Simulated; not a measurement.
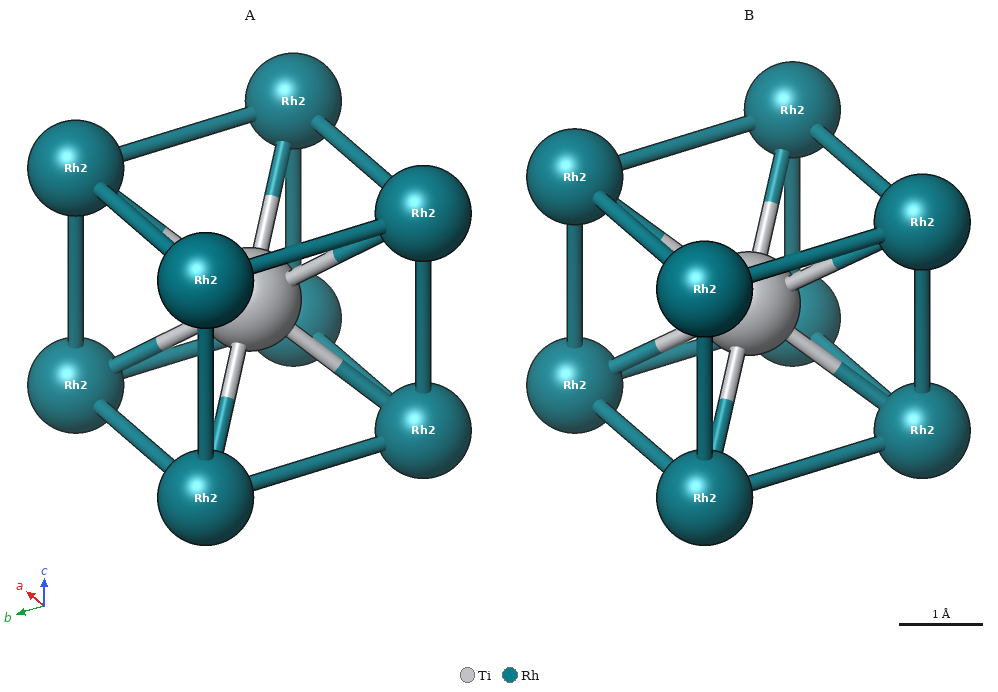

Two geometries of crystalline TiRh (set up in Pm-3m): one is the relaxed structure, the other was perturbed away from it. A ball-and-stick model of the cell of the calculation, seen from a free direction.

Theory: DFT PBEsol, scalar-relativistic, plane waves, PAW. Set-up: plane-wave cutoff 420 eV; k-point mesh 14 × 14 × 14; occupations gaussian; smearing width 0.1 eV; no spin polarisation.

> Which is the distorted one, and what does the distortion cost?

Structure B is the perturbed one. Strain along c alone, −4.0 %, is applied. Symmetry leaves the atoms no freedom, so this is a single point. Energy change: +12.7 meV per atom. The pressure goes from 0.0 to 9.2 GPa. The principal stresses (compression positive) are 7.3 GPa along c and 10.1 GPa across it. All forces vanish by symmetry. It is metallic before and after. Some distances before and after: Ti–Ti 3.071 → 2.948 to 3.071 Å, Rh–Rh 3.071 → 2.948 to 3.071 Å, Rh–Ti 2.659 → 2.624 Å. The space group (tolerance 0.01 Å) goes from Pm-3m (No. 221) to P4/mmm (No. 123).

Run times: of two of the runs behind this (PBEsol single point; inputs of 2 atoms), the shorter took 3.5 s of wall time and the longer 6.2 s, on one thread (processor not recorded). The program was a development build.
